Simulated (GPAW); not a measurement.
# HfPbO3 (Pm-3m) in GPAW: further runs, part 2 of 2

GPAW 26.7.0. Earlier steps stand in the parts before.

## (3) Relaxation of cell and atoms, PBEsol+D4

File run.py:

```python
from ase import Atoms
from ase.calculators.mixing import SumCalculator
from ase.filters import FrechetCellFilter
from ase.io import write
from ase.optimize import BFGS
from dftd4.ase import DFTD4
from gpaw import GPAW, PW, setup_paths

setup_paths.insert(0, '.')

atoms = Atoms(['Pb', 'Hf', 'O', 'O', 'O'],
              cell=[[4.155481, 0.0, 0.0],
                    [0.0, 4.155481, 0.0],
                    [0.0, 0.0, 4.155481]],
              scaled_positions=[[0.0, 0.0, 0.0],
                                [0.5, 0.5, 0.5],
                                [0.5, 0.5, 0.0],
                                [0.5, 0.0, 0.5],
                                [0.0, 0.5, 0.5]],
              pbc=True)

calc = GPAW(mode=PW(800),
            xc='PBEsol',
            kpts={'size': (6, 6, 6), 'gamma': True},
            occupations={'name': 'fermi-dirac', 'width': 0.05},
            nbands=38,
            convergence={'density': 1e-05, 'forces': 0.0001},
            maxiter=150,
            txt='gpaw.txt')
atoms.calc = SumCalculator([calc, DFTD4(method='pbesol')])
opt = BFGS(FrechetCellFilter(atoms), trajectory='relax.traj', logfile='-')
done = opt.run(fmax=0.02, steps=60)
calc.write('gs.gpw')
write('result.traj', atoms)
print('Converged:', done)
print('Cell:', atoms.cell.cellpar().round(4))
print('Volume:', round(atoms.get_volume(), 4))
print(atoms.get_scaled_positions().round(5))
```

Potentials or basis: PAW data sets generated in the run's folder for this functional, pw.

The run is started by

```bash
gpaw-setup -f PBEsol Hf O Pb
OMP_NUM_THREADS=1 python run.py
```

gpaw.txt:

```text
__  _  _
 | _ |_)|_||  |
 |__||  | ||/\| - 26.7.0

Input parameters:
  mode=PW(ecut=800.0),
  convergence={'density': 1e-05, 'forces': 0.0001},
  kpts=MonkhorstPack(size=(6, 6, 6), gamma=True),
  maxiter=150,
  nbands=38,
  occupations=Occupations(name='fermi-dirac', width=0.05),
  xc=XC(name='PBEsol')

Diagonalizing LCAO Hamiltonian
Converting LCAO to pw mode
    .---------.
   /|         |
  / |         |
 *  |         |
 |O |  Hf     |
 |  .---------.
 | /  O      /
 |/    O    /
 Pb--------*

Atoms  # Å, Bohr magnetons
|   | symbol |        x |        y |        z |    initial magnetic moments |
|---|--------|----------|----------|----------|-----------------------------|
| 0 |     Pb | 0.000000 | 0.000000 | 0.000000 | ( 0.0000,  0.0000,  0.0000) |
| 1 |     Hf | 2.077740 | 2.077740 | 2.077740 | ( 0.0000,  0.0000,  0.0000) |
| 2 |      O | 2.077740 | 2.077740 | 0.000000 | ( 0.0000,  0.0000,  0.0000) |
| 3 |      O | 2.077740 | 0.000000 | 2.077740 | ( 0.0000,  0.0000,  0.0000) |
| 4 |      O | 0.000000 | 2.077740 | 2.077740 | ( 0.0000,  0.0000,  0.0000) |

Unit cell  # Å
| periodic |        x |        y |        z |  lengths |    angles |
|----------|----------|----------|----------|----------|-----------|
|      yes | 4.155481 | 0.000000 | 0.000000 | 4.155481 | 90.000000 |
|      yes | 0.000000 | 4.155481 | 0.000000 | 4.155481 | 90.000000 |
|      yes | 0.000000 | 0.000000 | 4.155481 | 4.155481 | 90.000000 |

Number of symmetries: 48
Symmetry operations  # r_c * U_cc + t_c -> r_c
|    | kind |            matrix            |
|----|------|------------------------------|
|  0 |  E   |  1, 0, 0,  0, 1, 0,  0, 0, 1 |
|  1 |  σ   |  1, 0, 0,  0, 1, 0,  0, 0,-1 |
|  2 |  σ   |  1, 0, 0,  0, 0, 1,  0, 1, 0 |
|  3 |  C4  |  1, 0, 0,  0, 0, 1,  0,-1, 0 |
|  4 |  C4  |  1, 0, 0,  0, 0,-1,  0, 1, 0 |
|  5 |  σ   |  1, 0, 0,  0, 0,-1,  0,-1, 0 |
|  6 |  σ   |  1, 0, 0,  0,-1, 0,  0, 0, 1 |
|  7 |  C2  |  1, 0, 0,  0,-1, 0,  0, 0,-1 |
|  8 |  σ   |  0, 1, 0,  1, 0, 0,  0, 0, 1 |
[... 255 lines left out ...]
Gap: 2.303 eV
Transition (v -> c):
  (s=0, k=16, n=21, [0.50, 0.50, 0.00]) -> (s=0, k=10, n=22, [0.50, 0.00, 0.00])
Direct/indirect transitions are different
Direct gap: 2.341 eV
Transition at: (s=0, k=10, n=21, [0.50, 0.00, 0.00])

Stress tensor  # eV/Ang^3
|        x |        y |        z |
|----------|----------|----------|
| 0.025195 | 0.000000 | 0.000000 |
| 0.000000 | 0.025195 | 0.000000 |
| 0.000000 | 0.000000 | 0.025195 |
[... 17 lines left out ...]
Atoms  # Å, Bohr magnetons
|   | symbol |         x |         y |         z |    initial magnetic moments |
|---|--------|-----------|-----------|-----------|-----------------------------|
| 0 |     Pb | -0.000000 | -0.000000 | -0.000000 | ( 0.0000,  0.0000,  0.0000) |
| 1 |     Hf |  2.074852 |  2.074852 |  2.074852 | ( 0.0000,  0.0000,  0.0000) |
| 2 |      O |  2.074852 |  2.074852 |  0.000000 | ( 0.0000,  0.0000,  0.0000) |
| 3 |      O |  2.074852 |  0.000000 |  2.074852 | ( 0.0000,  0.0000,  0.0000) |
| 4 |      O |  0.000000 |  2.074852 |  2.074852 | ( 0.0000,  0.0000,  0.0000) |

Unit cell  # Å
| periodic |        x |        y |        z |  lengths |    angles |
|----------|----------|----------|----------|----------|-----------|
|      yes | 4.149704 | 0.000000 | 0.000000 | 4.149704 | 90.000000 |
|      yes | 0.000000 | 4.149704 | 0.000000 | 4.149704 | 90.000000 |
|      yes | 0.000000 | 0.000000 | 4.149704 | 4.149704 | 90.000000 |

Number of symmetries: 48
Symmetry operations  # r_c * U_cc + t_c -> r_c
|    | kind |            matrix            |
|----|------|------------------------------|
|  0 |  E   |  1, 0, 0,  0, 1, 0,  0, 0, 1 |
|  1 |  σ   |  1, 0, 0,  0, 1, 0,  0, 0,-1 |
|  2 |  σ   |  1, 0, 0,  0, 0, 1,  0, 1, 0 |
|  3 |  C4  |  1, 0, 0,  0, 0, 1,  0,-1, 0 |
|  4 |  C4  |  1, 0, 0,  0, 0,-1,  0, 1, 0 |
|  5 |  σ   |  1, 0, 0,  0, 0,-1,  0,-1, 0 |
|  6 |  σ   |  1, 0, 0,  0,-1, 0,  0, 0, 1 |
|  7 |  C2  |  1, 0, 0,  0,-1, 0,  0, 0,-1 |
|  8 |  σ   |  0, 1, 0,  1, 0, 0,  0, 0, 1 |
[... 253 lines left out ...]
Gap: 2.315 eV
Transition (v -> c):
  (s=0, k=16, n=21, [0.50, 0.50, 0.00]) -> (s=0, k=10, n=22, [0.50, 0.00, 0.00])
Direct/indirect transitions are different
Direct gap: 2.342 eV
Transition at: (s=0, k=10, n=21, [0.50, 0.00, 0.00])

Stress tensor  # eV/Ang^3
|        x |        y |        z |
|----------|----------|----------|
| 0.020955 | 0.000000 | 0.000000 |
| 0.000000 | 0.020955 | 0.000000 |
| 0.000000 | 0.000000 | 0.020955 |
[... 17 lines left out ...]
Atoms  # Å, Bohr magnetons
|   | symbol |         x |         y |         z |    initial magnetic moments |
|---|--------|-----------|-----------|-----------|-----------------------------|
| 0 |     Pb | -0.000000 | -0.000000 | -0.000000 | ( 0.0000,  0.0000,  0.0000) |
| 1 |     Hf |  2.054423 |  2.054423 |  2.054423 | ( 0.0000,  0.0000,  0.0000) |
| 2 |      O |  2.054423 |  2.054423 |  0.000000 | ( 0.0000,  0.0000,  0.0000) |
| 3 |      O |  2.054423 |  0.000000 |  2.054423 | ( 0.0000,  0.0000,  0.0000) |
| 4 |      O | -0.000000 |  2.054423 |  2.054423 | ( 0.0000,  0.0000,  0.0000) |

Unit cell  # Å
| periodic |         x |         y |         z |  lengths |    angles |
|----------|-----------|-----------|-----------|----------|-----------|
|      yes |  4.108845 | -0.000000 | -0.000000 | 4.108845 | 90.000000 |
|      yes | -0.000000 |  4.108845 |  0.000000 | 4.108845 | 90.000000 |
|      yes |  0.000000 |  0.000000 |  4.108845 | 4.108845 | 90.000000 |

Number of symmetries: 48
Symmetry operations  # r_c * U_cc + t_c -> r_c
|    | kind |            matrix            |
|----|------|------------------------------|
|  0 |  E   |  1, 0, 0,  0, 1, 0,  0, 0, 1 |
|  1 |  σ   |  1, 0, 0,  0, 1, 0,  0, 0,-1 |
|  2 |  σ   |  1, 0, 0,  0, 0, 1,  0, 1, 0 |
|  3 |  C4  |  1, 0, 0,  0, 0, 1,  0,-1, 0 |
|  4 |  C4  |  1, 0, 0,  0, 0,-1,  0, 1, 0 |
|  5 |  σ   |  1, 0, 0,  0, 0,-1,  0,-1, 0 |
|  6 |  σ   |  1, 0, 0,  0,-1, 0,  0, 0, 1 |
|  7 |  C2  |  1, 0, 0,  0,-1, 0,  0, 0,-1 |
|  8 |  σ   |  0, 1, 0,  1, 0, 0,  0, 0, 1 |
[... 254 lines left out ...]
Gap: 2.351 eV
Transition (v -> c):
  (s=0, k=10, n=21, [0.50, 0.00, 0.00]) -> (s=0, k=10, n=22, [0.50, 0.00, 0.00])
No difference between direct/indirect transitions

Stress tensor  # eV/Ang^3
|         x |         y |         z |
|-----------|-----------|-----------|
| -0.011666 | -0.000000 | -0.000000 |
| -0.000000 | -0.011666 |  0.000000 |
| -0.000000 |  0.000000 | -0.011666 |

Forces  # eV/Ang
|        x |       y |       z |
|----------|---------|---------|
| -0.00000 | 0.00000 | 0.00000 |  # Pb   0
| -0.00000 | 0.00000 | 0.00000 |  # Hf   1
|  0.00000 | 0.00000 | 0.00000 |  # O    2
|  0.00000 | 0.00000 | 0.00000 |  # O    3
|  0.00000 | 0.00000 | 0.00000 |  # O    4
[... 8 lines left out ...]
Atoms  # Å, Bohr magnetons
|   | symbol |         x |         y |         z |    initial magnetic moments |
|---|--------|-----------|-----------|-----------|-----------------------------|
| 0 |     Pb | -0.000000 | -0.000000 | -0.000000 | ( 0.0000,  0.0000,  0.0000) |
| 1 |     Hf |  2.055731 |  2.055731 |  2.055731 | ( 0.0000,  0.0000,  0.0000) |
| 2 |      O |  2.055731 |  2.055731 |  0.000000 | ( 0.0000,  0.0000,  0.0000) |
| 3 |      O |  2.055731 |  0.000000 |  2.055731 | ( 0.0000,  0.0000,  0.0000) |
| 4 |      O | -0.000000 |  2.055731 |  2.055731 | ( 0.0000,  0.0000,  0.0000) |

Unit cell  # Å
| periodic |         x |         y |        z |  lengths |    angles |
|----------|-----------|-----------|----------|----------|-----------|
|      yes |  4.111461 | -0.000000 | 0.000000 | 4.111461 | 90.000000 |
|      yes | -0.000000 |  4.111461 | 0.000000 | 4.111461 | 90.000000 |
|      yes |  0.000000 |  0.000000 | 4.111461 | 4.111461 | 90.000000 |

Number of symmetries: 48
Symmetry operations  # r_c * U_cc + t_c -> r_c
|    | kind |            matrix            |
|----|------|------------------------------|
|  0 |  E   |  1, 0, 0,  0, 1, 0,  0, 0, 1 |
|  1 |  σ   |  1, 0, 0,  0, 1, 0,  0, 0,-1 |
|  2 |  σ   |  1, 0, 0,  0, 0, 1,  0, 1, 0 |
|  3 |  C4  |  1, 0, 0,  0, 0, 1,  0,-1, 0 |
|  4 |  C4  |  1, 0, 0,  0, 0,-1,  0, 1, 0 |
|  5 |  σ   |  1, 0, 0,  0, 0,-1,  0,-1, 0 |
|  6 |  σ   |  1, 0, 0,  0,-1, 0,  0, 0, 1 |
|  7 |  C2  |  1, 0, 0,  0,-1, 0,  0, 0,-1 |
|  8 |  σ   |  0, 1, 0,  1, 0, 0,  0, 0, 1 |
[... 252 lines left out ...]
Gap: 2.351 eV
Transition (v -> c):
  (s=0, k=10, n=21, [0.50, 0.00, 0.00]) -> (s=0, k=10, n=22, [0.50, 0.00, 0.00])
No difference between direct/indirect transitions

Stress tensor  # eV/Ang^3
|         x |         y |         z |
|-----------|-----------|-----------|
| -0.009442 |  0.000000 |  0.000000 |
|  0.000000 | -0.009442 |  0.000000 |
|  0.000000 |  0.000000 | -0.009442 |

Forces  # eV/Ang
|        x |        y |       z |
|----------|----------|---------|
|  0.00000 |  0.00000 | 0.00000 |  # Pb   0
| -0.00000 | -0.00000 | 0.00000 |  # Hf   1
|  0.00000 |  0.00000 | 0.00000 |  # O    2
|  0.00000 | -0.00000 | 0.00000 |  # O    3
|  0.00000 |  0.00000 | 0.00000 |  # O    4

# Writing to gs.gpw (mode='')
```

Wall time 6 min (1 thread of Intel Xeon at 2.50GHz (Skylake/Cascade Lake), shared host); peak memory 0.31 GiB.

Results:

```yaml
Free_energy: -41.9022 eV
Relaxed_volume: 13.90 Å³/atom
Relaxed_cell: a = 4.111 Å, b = 4.111 Å, c = 4.111 Å, α = 90.00°, β = 90.00°, γ = 90.00°
Space_group_after_relaxing_to_0.05_Å: Pm-3m (No. 221)
Energy_gained_by_relaxing: 7.6 meV/atom
Ionic_steps: 4
Pressure_after_relaxing: 0.0 GPa
Band_gap_on_the_k_mesh: 2.35 eV, direct
Dispersion_energy_per_atom: -0.139 eV
```

Step by step:
```tsv
step	energy change (eV)	largest force (eV/Å)	pressure (GPa)	volume (Å³)
1	0.0000	0.0000	-5.44	71.76
2	-0.0093	0.0000	-4.79	71.46
3	-0.0379	0.0000	0.34	69.37
4	-0.0382	0.0000	-0.01	69.50
```

Final structure:
```
Pb Hf O
1.0
     4.11146    0.00000    0.00000
     0.00000    4.11146    0.00000
     0.00000    0.00000    4.11146
Pb Hf O
1 1 3
Direct
  0.00000 0.00000 0.00000
  0.50000 0.50000 0.50000
  0.50000 0.50000 0.00000
  0.50000 0.00000 0.50000
  0.00000 0.50000 0.50000
```

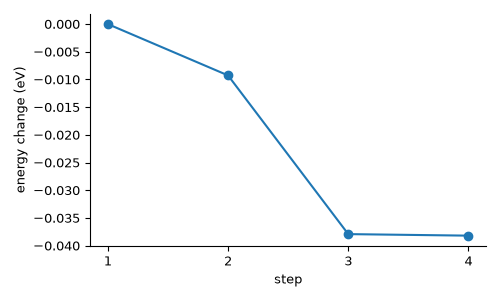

Energy along the run.

Caveat: the grids may change between steps; spin-orbit coupling is left out, which as a rule narrows the gap of such compounds by several tenths of an eV.
